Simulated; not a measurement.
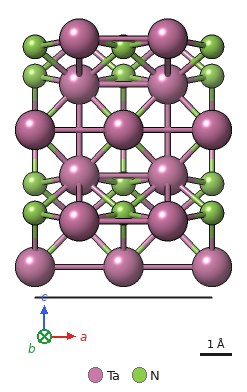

A slab of composition TaN (cut from the P-62m phase), before the constrained relaxation. The picture is a ball-and-stick view of the 2 × 2 repeat of the cell, outlined in the plane, without the vacuum, seen along the b axis.

Case: clean slab, lower half held. The slab is the (1 0 0) face of TaN. 6 atoms are held fixed.

These are results of DFT PBEsol, scalar-relativistic, plane waves, PAW, not measurements.

Input file:
```yaml
crystal:
  lattice:
    - [2.8959972773, 0.0, 0.0]
    - [0.0, 5.1789208711, 0.0]
    - [0.0, 0.0, 24.4751283976]
  atoms:
    - { symbol: Ta, position: [0.0, 0.5, 0.3472913344] }
    - { symbol: "N", position: [0.0, 0.89337094, 0.3472913344] }
    - { symbol: Ta, position: [0.5, 0.0, 0.4083748006] }
    - { symbol: "N", position: [0.0, 0.30331453, 0.419376716] }
    - { symbol: "N", position: [0.0, 0.80331453, 0.4584563515] }
    - { symbol: Ta, position: [0.5, 0.5, 0.4694582669] }
    - { symbol: Ta, position: [0.0, 0.0, 0.5305417331] }
    - { symbol: "N", position: [0.0, 0.39337094, 0.5305417331] }
    - { symbol: Ta, position: [0.5, 0.5, 0.5916251994] }
    - { symbol: "N", position: [0.0, 0.80331453, 0.6026271147] }
    - { symbol: "N", position: [0.0, 0.30331453, 0.6417067503] }
    - { symbol: Ta, position: [0.5, 0.0, 0.6527086656] }
basis:
  ecutwfc: 420
kpoints:
  mp_grid: { grid: [10, 6, 1] }
hamiltonian:
  xc: pbesol
scf:
  occupations: { method: gaussian, width: 0.1 }
output:
  forces: true
  eigenvalues: true
  write_density: true
  write_potential: true
  elf: true
  volumetric_format: npy
relax:
  adjacent_minimum: "off"
  f_tol: 0.03
  max_steps: 70
  constraints: [{ sites: [0, 1, 2, 3, 4, 5] }]
efield:
  axis: 3
  dipole_correction: true
  ramp_width: 0.04
```

Launched with:
```bash
dft run input.yaml --threads 2 --pin off --max-ram 5120MiB --backend cpu --events-out ev --progress --plain --runs-dir out
```

**Predict the outcome.**

Ta12 moves most: 0.21 Å at 28° to the normal (−c side). Largest moves by element: Ta 0.21 Å, N 0.10 Å. The cell stays as it was. Some distances before and after: Ta7–Ta12 3.322 → 3.142 Å, Ta9–Ta12 2.990 → 2.821 Å, N11–Ta12 2.153 → 2.050 Å, Ta7–N10 2.037 → 2.094 Å. Among the angles between lasting bonds that change: Ta9–N10–Ta12 150.3° → 161.3°, Ta7–N10–Ta12 104.9° → 97.1°, Ta12–N11–Ta12 84.5° → 89.9°. After 5 geometry steps the energy has fallen by 0.406 eV per cell of the calculation. The largest force component left free by the constraints goes from 2.4 to 0.0043 eV/Å. Cost: 3.1 min on 2 threads of Arm Neoverse V2 (shared host), peak memory 0.84 GiB.

History of the run:

| step | E − E(0), meV/atom | largest force component, eV/Å |
| --- | --- | --- |
| 0 | 0.00 | 2.3705 |
| 1 | -29.57 | 0.8099 |
| 2 | -33.13 | 0.3549 |
| 3 | -33.57 | 0.2322 |
| 4 | -33.82 | 0.0781 |
| 5 | -33.84 | 0.0043 |

The end point in the same view:

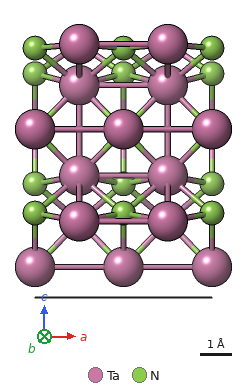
